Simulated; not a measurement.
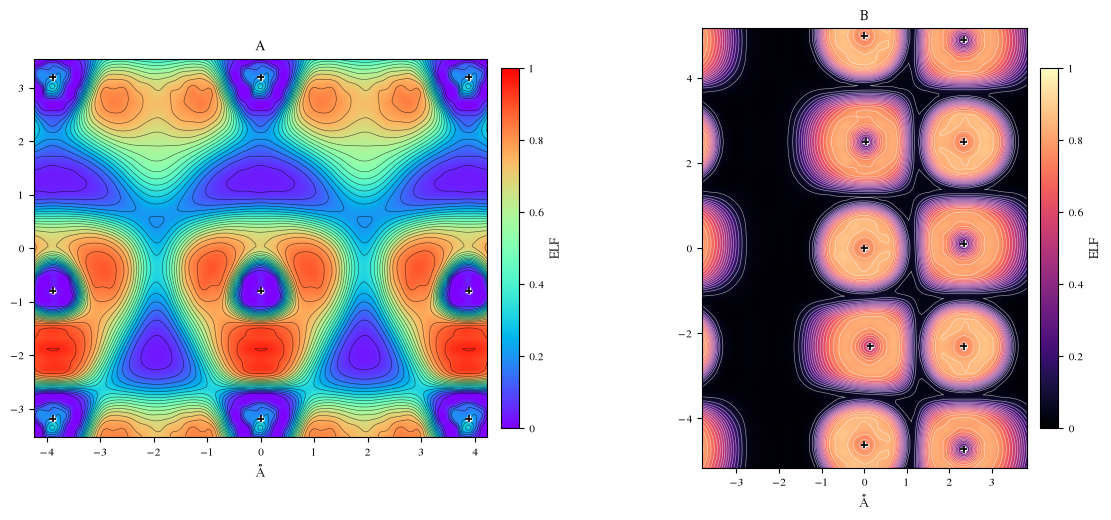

The electron localisation function of 2 systems, each on a plane through atoms (crosses mark nuclei in the plane).

All numbers below come from DFT PBE, scalar-relativistic, plane waves, PAW.

System 1: AlP, the (010) plane of the conventional cell. Space group P6₃mc; a cell that goes back to a database of computed crystals (as listed there, or changed since), not necessarily the ambient phase.

```cif
data_structure
_symmetry_space_group_name_H-M 'P 1'
_symmetry_Int_Tables_number 1
_cell_length_a 3.8876
_cell_length_b 3.8876
_cell_length_c 6.3808
_cell_angle_alpha 90.000
_cell_angle_beta 90.000
_cell_angle_gamma 120.000
_cell_volume 83.52
loop_
_atom_site_label
_atom_site_type_symbol
_atom_site_fract_x
_atom_site_fract_y
_atom_site_fract_z
_atom_site_occupancy
Al1 Al 0.33333 0.66667 0.00005 1
Al2 Al 0.66667 0.33333 0.50005 1
P1 P 0.33333 0.66667 0.37495 1
P2 P 0.66667 0.33333 0.87495 1
```

System 2: Ca$_{11}$O$_{12}$ (cell with a defect), the (100) plane of the calculation cell. 

Question: Match each panel to its system.

Answer: Panel A is system 1, AlP: the plane holds Al and P. Al–P (2.39 Å): the ELF peaks at about 0.95 between the atoms, as expected for a covalent bond. Panel B is system 2, Ca$_{11}$O$_{12}$: the plane holds Ca and O. Ca–O (2.21 Å): the ELF peaks at about 0.85 in the valence shell of O, 0.6 Å from its nucleus, and drops to about 0.10 between the two atoms: no localised pair shows between them.

Wall time of the runs: PBE cell relaxation (4 atoms), 10 s on 2 threads; PBE relaxation (23 atoms), 50 s on 4 threads. They ran on Arm Neoverse V1. Launch command of the longer: `dft run input.yaml --threads 4 --pin off --max-ram 9216MiB --backend cpu --events-out ev --progress --plain --runs-dir out`. This isn't a like-for-like benchmark. The hosts were shared, and the program was a development build.
